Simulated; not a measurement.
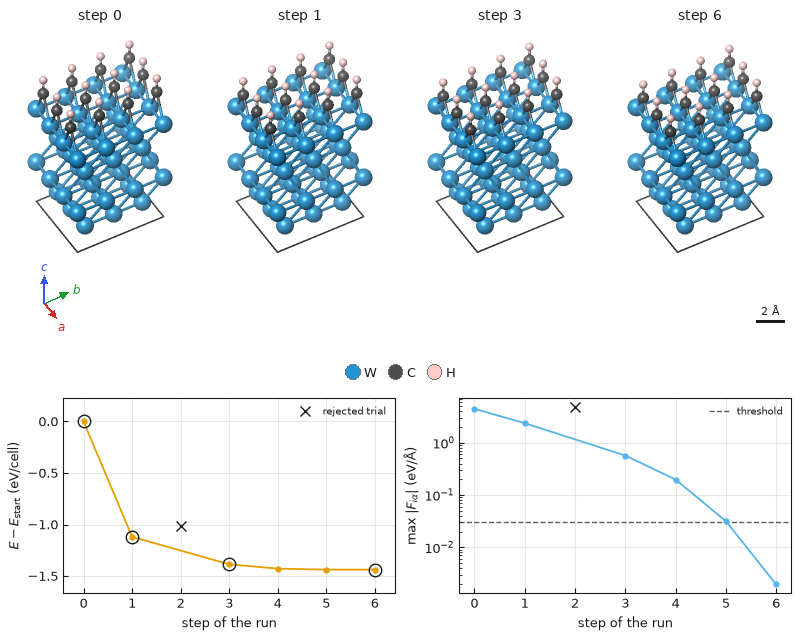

Frames of a constrained relaxation of a slab of composition HW4C (cut from the Im-3m phase), marked on the history of the run. Style: ball-and-stick. Shown: the 3 × 3 repeat of the cell, outlined in the plane, without the vacuum, from a free direction.

Case: CH put at a bridge W-W site. The slab is the (1 1 0) face of W with CH on it. 2 atoms are held fixed.

Level of theory: DFT PBEsol, scalar-relativistic, plane waves, PAW. Settings: plane-wave cutoff 420 eV; k-point mesh 11 × 11 × 1; occupations gaussian; smearing width 0.1 eV; no spin polarisation; dipole correction; atoms relaxed in a fixed cell; force threshold 0.03 eV/Å; at most 70 steps.

What happens along the run?

After 5 accepted moves (6 points after the start) the energy has fallen by 1.438 eV per cell of the calculation. Largest force component left free by the constraints: 4.5 eV/Å at the start, 0.0019 eV/Å at the end. The line search rejected the trial step at point 2 of the run, counted from 0. The largest moves, 0.36 Å, are those of C and H atoms. By element the largest moves are C 0.36 Å, H 0.36 Å, W 0.12 Å. The lattice vectors keep their values. Among the contacts that change: C–W 2.389 → 2.017 Å, W–W 2.666 → 2.761 Å, W–W 3.097 → 3.179 Å. Among the angles between lasting bonds that change: W–C–W 69.7° → 85.2°, W–C–H 145.1° → 137.4°. From step 0 to 1: a W atom moves most (0.20 Å), energy −1.120 eV per cell of the calculation. From step 1 to 3: C and H atoms move most (0.09 Å), energy −0.266 eV per cell of the calculation. From step 3 to 6: the H atom moves most (0.17 Å), energy −51.8 meV per cell of the calculation.

| step | E − E(0), meV/atom | largest force component, eV/Å | note |
| --- | --- | --- | --- |
| 0 | 0.00 | 4.4540 |  |
| 1 | -186.59 | 2.3691 |  |
| 2 | -168.63 | 4.9065 | rejected |
| 3 | -231.00 | 0.5694 |  |
| 4 | -238.02 | 0.1975 |  |
| 5 | -239.62 | 0.0316 |  |
| 6 | -239.63 | 0.0019 |  |

Limits of the set-up: the periodic images lie only 2.7 Å apart, so the values are limited by the cell's size.

Time and hardware: a run of the PBEsol relaxation behind this (6 atoms in its input) took 3.7 min (wall time) on one thread of AMD EPYC 7R43 (Zen 3), with a peak memory of 0.65 GiB. The command was `dft run input.yaml --threads 1 --pin off --max-ram 2560MiB --backend cpu --events-out ev --progress --plain --runs-dir out`. The host was shared, and the program was a development build.
